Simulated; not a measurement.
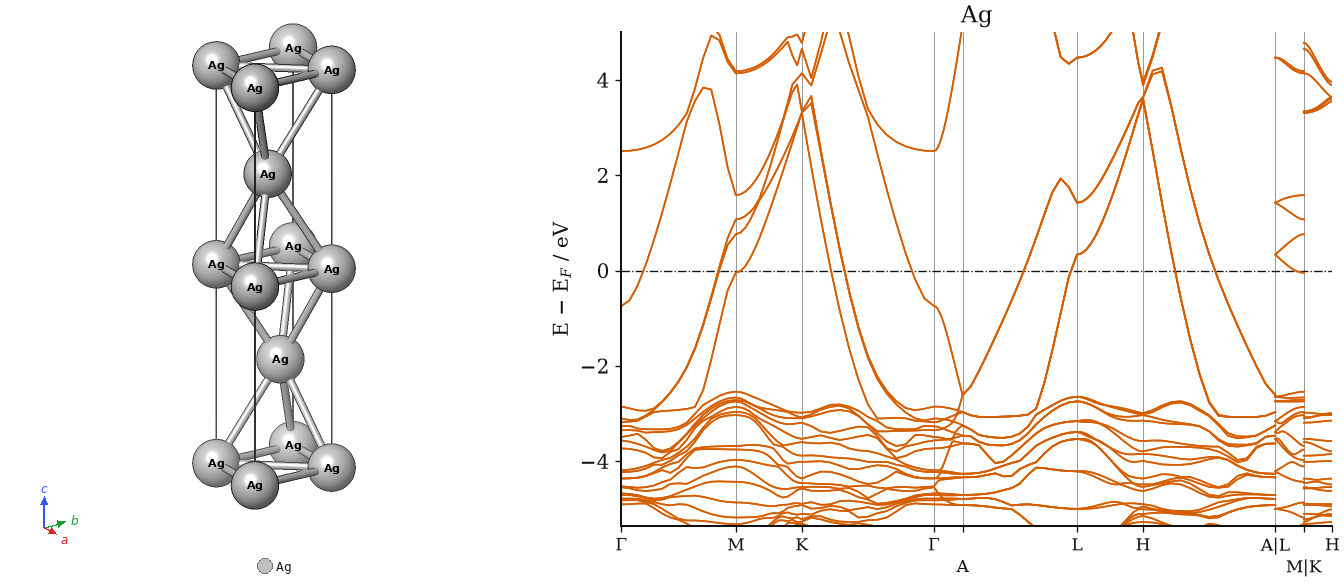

Band structure of Ag, space group P6_3/mmc (No. 194), 4 atoms in the cell (a = 2.886 Å, c = 10.000 Å (hexagonal axes)), beside the structure. PBEsol, built-in PAW, spin-orbit coupling, no magnetisation, 11×11×3 k mesh, 420 eV cutoff, Fermi-Dirac smearing of 0.05 eV. Energies are counted from the Fermi level.

A metal: 8 spinor bands cross the Fermi level along this path (the two partners of a degenerate pair count as two). At H the nearest levels lie 2.99 eV below and 3.56 eV above the Fermi level.

The PAW data sets were made with another functional. The cell is at −7 GPa in this functional. This isn't the form of Ag at room conditions, which is fcc.

Cost: the PBEsol band structure with spin-orbit coupling behind this took 22 s (wall time) on 2 threads of AMD EPYC 9R45 (Zen 5). Shared host; development build.
